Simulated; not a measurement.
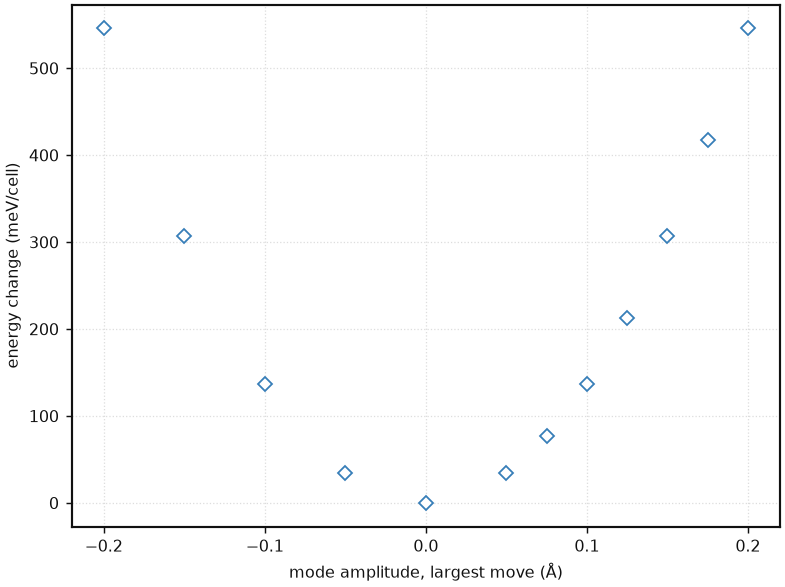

The figure shows the energy change against mode amplitude for TiAl₃, space group Pm-3m (No. 221).

Starting cell:
```xyz
8
Lattice="3.9557 0.0000 0.0000 0.0000 3.9557 0.0000 0.0000 0.0000 7.9113" Properties=species:S:1:pos:R:3 pbc="T T T"
Ti    0.0000    0.0000    0.0000
Ti    0.0000    0.0000    3.9557
Al    1.9778    1.9778    0.0000
Al    1.9778    1.9778    3.9557
Al    1.9778    0.0000    1.9778
Al    1.9778    0.0000    5.9335
Al    0.0000    1.9778    1.9778
Al    0.0000    1.9778    5.9335
```

Displacement pattern for amplitude 1 (x, y, z for each atom, in the order of the cell):
```
atom     x      y     z
 Ti1  0.00   0.68  0.00
 Ti2  0.00   0.68  0.00
 Al3  0.00  -0.11  0.00
 Al4  0.00  -0.11  0.00
 Al5  0.00  -1.00  0.00
 Al6  0.00  -1.00  0.00
 Al7  0.00  -0.11  0.00
 Al8  0.00  -0.11  0.00
```

Method: a normal mode of the cell frozen into a crystal at growing amplitude, by plane-wave density functional theory with PAW datasets, free energies less that of the undisturbed cell, pressure positive in compression; scalar-relativistic. Level: r2SCAN, no spin polarisation.

wave cutoff 500 eV; k mesh 12×12×6; occupations Gaussian; smearing width 0.15 eV; k shift (0, 0, 0) (mesh steps); start relaxed.

The points at mode amplitude −0.15, −0.05, 0.1 and 0.2 follow from computed ones by symmetry.

From this curve and the settings, what does the calculation give for the force along the mode and pressure at the same points?

The force along the mode falls from 5.5 eV/Å at mode amplitude −0.200 Å to −5.5 eV/Å at 0.200 Å, and changes sign near 0.000 Å. The pressure goes from 1.746 GPa at mode amplitude −0.200 Å to 1.746 GPa at 0.200 Å, not monotonically, with a low of 0.039 GPa at 0.000 Å.

```csv
"mode amplitude, largest move (Å)",force along the mode (eV/Å),pressure (GPa)
-0.200,5.5,1.746
-0.150,4.1,1.001
-0.100,2.7,0.467
-0.050,1.4,0.146
0.000,0.0,0.039
0.050,-1.4,0.146
0.075,-2.0,0.280
0.100,-2.7,0.467
0.125,-3.4,0.708
0.150,-4.1,1.001
0.175,-4.8,1.347
0.200,-5.5,1.746
```

Cost: 8 of the runs behind this (r2SCAN single point; inputs of 8 atoms) took 18 to 51 s of wall time each (median 47 s), on 2 threads of Intel Xeon Platinum 8488C (Sapphire Rapids). Launch command: `dft run input.yaml --threads 2 --pin off --max-ram 5120MiB --backend cpu --events-out ev --progress --plain --runs-dir out`. The hosts were shared, so the times are rough. The program was a development build.
